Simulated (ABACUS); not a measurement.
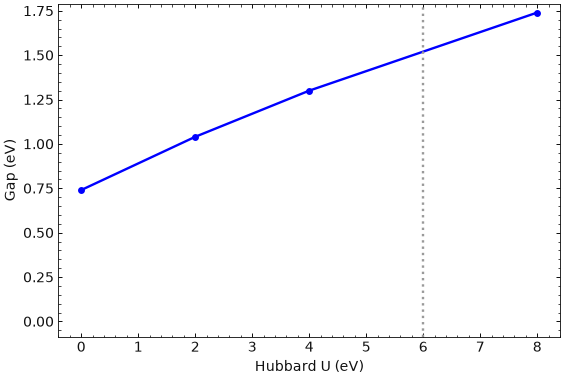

Band gap on the k mesh against U. One run is left out (dotted line).

System: rocksalt AgBr, space group Fm-3m (No. 225), 2 atoms in the primitive cell; cubic a = 5.740 Å. A Hubbard U on Ag d is varied. Method: PBE, PseudoDojo NC SR 0.4.1 PBE standard, DZP LCAO (the cutoffs set its grid) basis, no spin polarisation, no spin-orbit coupling, 4×4×4 k mesh, Fermi-Dirac smearing of 0.05 eV (ABACUS 3.10.1).

| U (eV) | gap (eV) |
| --- | --- |
| 0 | 0.74 |
| 2 | 1.04 |
| 4 | 1.30 |
| 8 | 1.74 |

### Estimate the gap at U = 6 eV.

A parabola through the gapped points gives 1.54 eV; the run gives 1.54 eV.

The gap goes from 0.74 eV at U = 0 eV to 1.74 eV at U = 8 eV. It grows by about 0.12 eV for each eV of U.

The k mesh is coarse, so the values aren't converged. The atomic orbitals were generated for these runs and aren't a published set. The basis of atomic orbitals isn't converged, which shifts gaps and empty levels. Spin-orbit coupling is left out, which matters for Br. LDA, GGA and most meta-GGA functionals understate gaps. The size of a U depends on the program's projectors, so values don't carry over to other programs.

Run times: 5 timed runs behind this (inputs of 2 atoms) took 3.7 to 5 s of wall time each (median 4.4 s), on 4 MPI ranks of Intel Xeon 6975P-C (Granite Rapids). Launch command: `OMP_NUM_THREADS=1 mpirun -np 4 abacus > log`. The hosts were shared with other jobs, which can slow a run.
